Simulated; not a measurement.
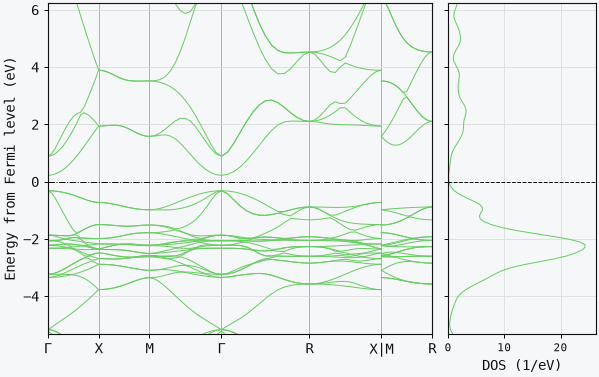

Band structure and density of states. Energies are counted from the Fermi level. The DOS curve is built from the levels of the k mesh with Gaussians 0.55 eV wide, which also blur the band edges; ripples of that width can come from the mesh.

System: Cu2O, space group Pn-3m (No. 224), 6 atoms in the cell.

```cif
data_structure
_symmetry_space_group_name_H-M 'Pn-3m:1'
_symmetry_Int_Tables_number 224
_cell_length_a 4.2600
_cell_length_b 4.2600
_cell_length_c 4.2600
_cell_angle_alpha 90.000
_cell_angle_beta 90.000
_cell_angle_gamma 90.000
_cell_volume 77.31
loop_
_atom_site_label
_atom_site_type_symbol
_atom_site_symmetry_multiplicity
_atom_site_Wyckoff_symbol
_atom_site_fract_x
_atom_site_fract_y
_atom_site_fract_z
_atom_site_occupancy
Cu1 Cu 4 b 0.75000 0.25000 0.75000 1
O1 O 2 a 0.50000 0.50000 0.50000 1
```

LDA, built-in PAW, no spin polarisation, no spin-orbit coupling, 6×6×6 k mesh, 420 eV cutoff.

Question: Is there a gap? Give its size, its kind and where the band edges lie.

Answer: The material is gapped. The gap along this path is 0.54 eV and direct: both edges lie at Γ.

Question: How much do the top valence band and the lowest conduction band disperse along the path?

Answer: The top valence band spans 0.7 eV and the lowest conduction band 1.9 eV.

Question: How many bands meet at the valence-band top?

Answer: Three bands meet at the valence-band top at Γ: it is triply degenerate (spin aside).

Question: Where is the tallest peak of the filled states in the window?

Answer: Within the window shown, the tallest peak of the filled states lies 1.9 eV under the valence-band top, at about 24 states per eV and cell.

The PAW data sets were made with another functional. LDA, GGA and most meta-GGA functionals understate gaps. The cell is at −8 GPa in this functional.

The LDA band structure behind this (6 atoms in its input) took 14 s of wall time on 2 threads of Intel Xeon at 2.5 GHz (Skylake/Cascade Lake). Launch command: `dft run input.yaml --threads 2 --pin off --max-ram 5632MiB --backend cpu --events-out ev --progress --plain --runs-dir out`. The host was shared, and the program was a development build.
